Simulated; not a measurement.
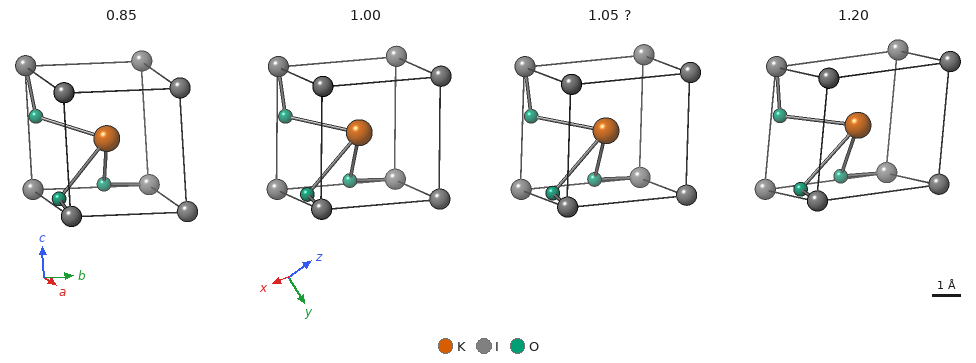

A scan of solid KIO3 (R3): the ratio of the cell's length along z to its lengths across, counted as 1 for the reference, is changed at fixed volume (a c/a path), with the atoms kept at their fractional coordinates. x, y and z are the Cartesian axes of the input. The picture is a ball-and-stick view of the cell of the calculation, seen slightly off an axis.

All numbers below come from an electronic-structure code, DFT PBEsol, scalar-relativistic, plane waves, PAW. Settings: plane-wave cutoff 420 eV; k-point mesh 6 × 6 × 6; occupations gaussian; smearing width 0.05 eV; no spin polarisation. Energies (free energies at the smearing named) are counted from the cell as listed in its source, which wasn't relaxed.

| axial ratio over its reference value | energy change (meV/atom) |
| --- | --- |
| 0.85 | 66.0 |
| 0.92 | 18.8 |
| 0.96 | 5.4 |
| 1.00 | 0.0 |
| 1.05 | ? |
| 1.10 | 15.7 |
| 1.20 | 64.0 |

Estimate the missing energy from the other rows, and compare with the calculation.

Answer. A straight line between the two neighbours gives 7.8 meV/atom. A cubic through the four nearest rows (0.96, 1.00, 1.10, 1.20) gives, with Lagrange weights, (−0.2790)(5.4) + (0.8437)(0.0) + (0.4821)(15.7) + (−0.0469)(64.0) = 3.1 meV/atom. The calculation gives 3.2 meV/atom, so the cubic is 0.1 meV/atom too low and the straight line 4.6 meV/atom too high, as the curve bends upwards here.

The whole profile:

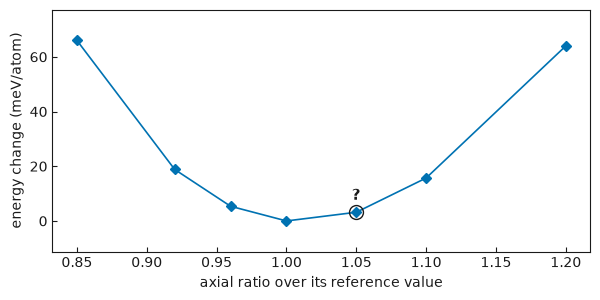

Timing: 7 of the runs behind this (PBEsol single point; inputs of 5 atoms) took 6.1 to 6.8 s of wall time each (median 6.6 s), on one thread (processor not recorded). Launch command: `dft run input.yaml --threads 1 --pin off --max-ram 1228MiB --backend cpu --events-out ev --progress --plain --runs-dir out`. The program was a development build.
